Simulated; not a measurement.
**Energy of YOF along a strain of the cell**

System: YOF (6 atoms in the cell).
Method: DFT PBE, scalar-relativistic, plane waves, PAW, no spin polarisation.

The 7 runs differ only in the geometry, by a strain of the cell at fixed fractional positions. Against run 4, the strain is εzz = η. The structure derives from a Materials Project entry.

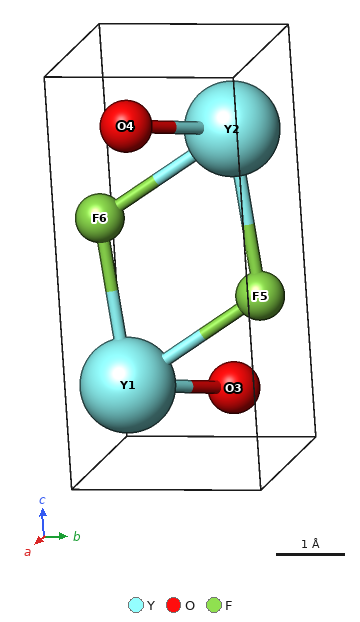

Figure 1. The structure of run 4 (ball-and-stick view of the reduced cell, seen slightly off an axis; atoms are numbered from 1 in the order of the input).

### Input of run 4
```yaml
crystal:
  lattice:
    - [3.29838539, -1.9097828448, -0.2606028229]
    - [3.29838539, 1.9097828448, -0.2606028229]
    - [-1.7086133048, 0.0, 6.6826779731]
  atoms:
    - { symbol: "Y", position: [0.7592063158, 0.7592063158, 0.777537465] }
    - { symbol: "Y", position: [0.2407936842, 0.2407936842, 0.222462535] }
    - { symbol: O, position: [0.1218064811, 0.1218064811, 0.8654186992] }
    - { symbol: O, position: [0.8781935189, 0.8781935189, 0.1345813008] }
    - { symbol: F, position: [0.3700664244, 0.3700664244, 0.6102093622] }
    - { symbol: F, position: [0.6299335756, 0.6299335756, 0.3897906378] }
basis:
  ecutwfc: 420
kpoints:
  mp_grid: { grid: [6, 6, 8] }
hamiltonian:
  xc: pbe
scf:
  occupations: { method: gaussian, width: 0.05 }
output:
  forces: true
  stress: true
  eigenvalues: true
```

Command:
```bash
dft run input.yaml --threads 1 --pin off --max-ram 2560MiB --backend cpu --events-out ev --progress --plain --runs-dir out
```

Lattice vectors (Å) and fractional positions of run 4:
```
   3.298385   -1.909783   -0.260603
   3.298385    1.909783   -0.260603
  -1.708613    0.000000    6.682678
Y   0.759206  0.759206  0.777537
Y   0.240794  0.240794  0.222463
O   0.121806  0.121806  0.865419
O   0.878194  0.878194  0.134581
F   0.370066  0.370066  0.610209
F   0.629934  0.629934  0.389791
```

Run 2 differs from it as follows:
```diff
-    - [3.29838539, -1.9097828448, -0.2606028229]
-    - [3.29838539, 1.9097828448, -0.2606028229]
-    - [-1.7086133048, 0.0, 6.6826779731]
+    - [3.29838539, -1.9097828448, -0.2351781573]
+    - [3.29838539, 1.9097828448, -0.2351781573]
+    - [-1.7086133048, 0.0, 6.0307093903]
```

### Results, with one run withheld

| run | strain parameter η (%) | free energy per atom, from the lowest run given (meV) | pressure (GPa) | gap on the mesh (eV) |
| --- | --- | --- | --- | --- |
| 1 | −12.1951 | 129.08 | 20.82 | 5.10 |
| 2 | −9.7561 | ? | ? | ? |
| 3 | −4.8780 | 1.14 | 3.73 | 4.99 |
| 4 | 0.0000 | 0.00 | −3.06 | 4.99 |
| 5 | 2.4390 | 13.51 | −5.57 | 5.01 |
| 6 | 6.0976 | 44.97 | −8.54 | 4.96 |
| 7 | 7.3171 | 57.64 | −9.35 | 4.94 |

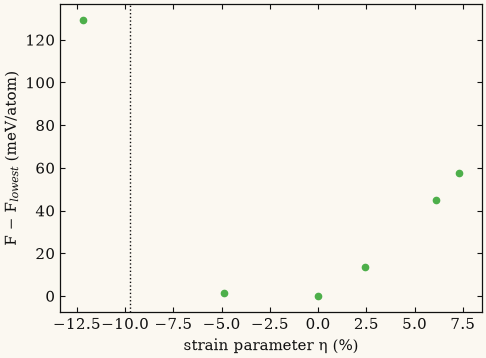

Figure 2. Free energy per atom of the runs given; the dotted line marks run 2.

What should run 2 give?

A cubic polynomial in the coordinate, fitted to the 6 runs given, misses them by at most 0.60 meV per atom. With x = η + 0.2032, it reads F = −1.4236 + 3.9044 x + 0.7934 x² − 0.036643 x³ (meV per atom). At run 2 it gives 65.63 meV per atom, and the run itself gives 62.88. The fit has its minimum at η = −2.3457 %. The gap on the mesh lies between 4.94 eV (run 7) and 5.10 eV (run 1); run 2 has 5.04 eV. These are gaps of this functional on this mesh, which can miss the band edges; they aren't the measured gap.

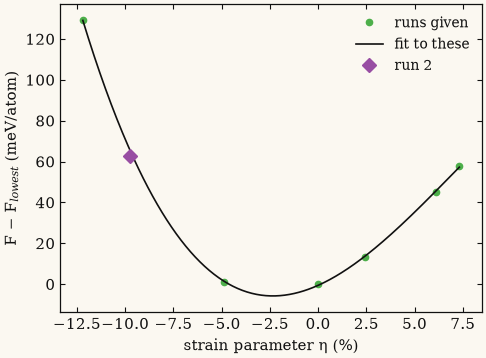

Figure 3. The fit and the withheld run.

### Output, shortened to warnings, some set-up lines, iterations and results (run 2)
```
Basis set: ecut = 420 eV, 1463 PW (Γ), exchange–correlation on 54×54×90 points (8 copies of the dense FFT grid, shifted against one another)
Symmetry: 4 space group operations
k-points: 89 of 288
Initial density: superposition of atomic densities (neutral atoms: chi_scale 0, normalization atom), corrected by the library's trained network
[...]
SCF iter   1: F=—  HF=-10461.268522 eV  |F-HF|=—  |Δ(HF+E_count)|=         —  Δρ=1.51e-3  dr2=8.67e-4  ethr=1.77e-3  ⟨swp⟩=5.5  Hψ=10996  notcnv=0  defer=5
SCF iter   2: F=—  HF=-10461.268387 eV  |F-HF|=—  |Δ(HF+E_count)|=   1.36e-4  Δρ=8.03e-4  dr2=1.90e-4  ethr=1.81e-6  ⟨swp⟩=2.1  Hψ=5556  notcnv=0  defer=5
SCF iter   3: F=—  HF=-10461.268726 eV  |F-HF|=—  |Δ(HF+E_count)|=   3.40e-4  Δρ=3.12e-4  dr2=5.05e-5  ethr=3.96e-7  ⟨swp⟩=2.4  Hψ=4385  notcnv=0
SCF iter   4: F=—  HF=-10461.268736 eV  |F-HF|=—  |Δ(HF+E_count)|=   9.80e-6  Δρ=6.65e-5  dr2=2.53e-6  ethr=1.05e-7  ⟨swp⟩=2.0  Hψ=3807  notcnv=0
SCF iter   5: F=—  HF=-10461.268738 eV  |F-HF|=—  |Δ(HF+E_count)|=   2.20e-6  Δρ=3.38e-5  dr2=5.76e-7  ethr=5.27e-9  ⟨swp⟩=2.0  Hψ=4516  notcnv=0
SCF iter   6: F=-10461.268738 eV  HF=-10461.268738 eV  |F-HF|=3.68e-8  |Δ(HF+E_count)|=   4.34e-8  Δρ=1.27e-5  dr2=8.74e-8  ethr=2.08e-10  ⟨swp⟩=3.7  Hψ=10912  notcnv=0
SCF 1 converged in 6 iterations: F = -10461.268738 eV  dr2 = 8.74e-8
SCF converged after 6 iterations
Free energy (F): -10461.268738 eV
Harris-Foulkes:  -10461.268738 eV  (|F-HF|=3.68e-8)
Internal energy: -10461.268738 eV  (E = F + TS)
E sigma→0 (E₀):  -10461.268738 eV
Fermi energy:    11.538495 eV
--- Per-component energies (eV) ---
  E_band       = -171.322566
  E_kinetic    = 1389.359880
  E_local      = -2660.857825  (includes V_loc(G=0)·N_el)
  E_nonlocal   = 342.489259
  E_hartree    = 935.366917
  E_xc         = -661.740714
  E_vxc        = -801.522758  (∫ρ·V_xc dr)
  E_paw        = -6369.193553  (= ΣΔE_a)
  E_vpaw       = -311.528162  (= ΣTr[D̂ρ^β])
  E_aug_tail   = 0.009172  (compensation charges beyond the density's cutoff)
  E_ewald      = -3436.701874
  E_smearing   = -0.000000  (= −TS)
  E_closure    = 0.000000  (closes the sum)
  Σ components = -10461.268738   (vs F -10461.268738, Δ=0.00e0)
--- Forces (eV/Å), atoms counted from 1 ---
  atom   1  Y     -0.01043628    -0.00000000    -0.82104338
  atom   2  Y      0.01043628     0.00000000     0.82104338
  atom   3  O     -0.09031740     0.00000000    -1.01888620
  atom   4  O      0.09031740    -0.00000000     1.01888620
  atom   5  F      0.06267040    -0.00000000     0.41554121
  atom   6  F     -0.06267040     0.00000000    -0.41554121
  max |Σ_I F_I| component: 2.22e-16 eV/Å
--- Stress (GPa, compression-positive) ---
        8.569556       0.000000       0.066313
        0.000000       8.188769      -0.000000
        0.066313      -0.000000      24.990063
  P = ⅓ Tr σ = 13.9161 GPa (139.161 kbar)
```

Time and hardware: 7 timed runs behind this (PBE single point; inputs of 6 atoms) took 4.4 to 7.1 s of wall time each (median 5.3 s), on one thread of Intel Xeon 6975P-C (Granite Rapids). The hosts were shared with other jobs. The program was a development build.
